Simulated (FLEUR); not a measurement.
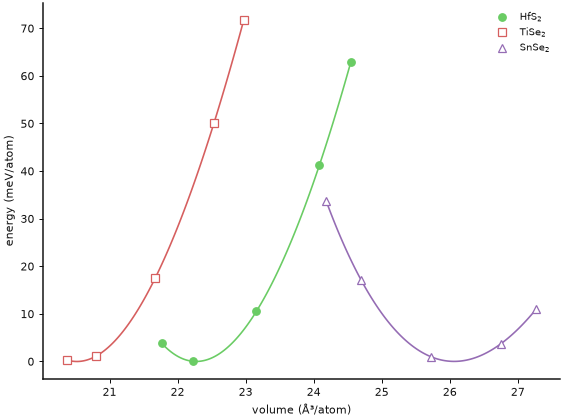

Plotted: energy against volume, with one curve for each compound, for HfS₂, SnSe₂ and TiSe₂ (all in space group P-3m1 (No. 164)).

Calculation (FLEUR MaX-R8.1 (later development tree)): all-electron LAPW DFT, no spin polarisation; energies at scaled volumes of the given cell, shape and fractions fixed, counted from the fit's minimum, third-order Birch-Murnaghan fit. Level: MJW.

occupations Fermi–Dirac; smearing width 0.05 eV; potentials all electron.

Settings that differ: HfS2: k mesh 8×8×5; TiSe2: k mesh 9×9×5; SnSe2: k mesh 8×8×5.

> Order the curves by fitted equilibrium volume, smallest first.

TiSe₂ 20.521, HfS₂ 22.273, SnSe₂ 26.063 Å³/atom.

> Order the curves by fitted bulk modulus, smallest first.

SnSe₂ 68.9, TiSe₂ 96.0, HfS₂ 102.5 GPa.

Note: the atomic fractions, and in a volume scan the shape, are frozen while scaling, which makes layered, chain and framework solids too stiff.
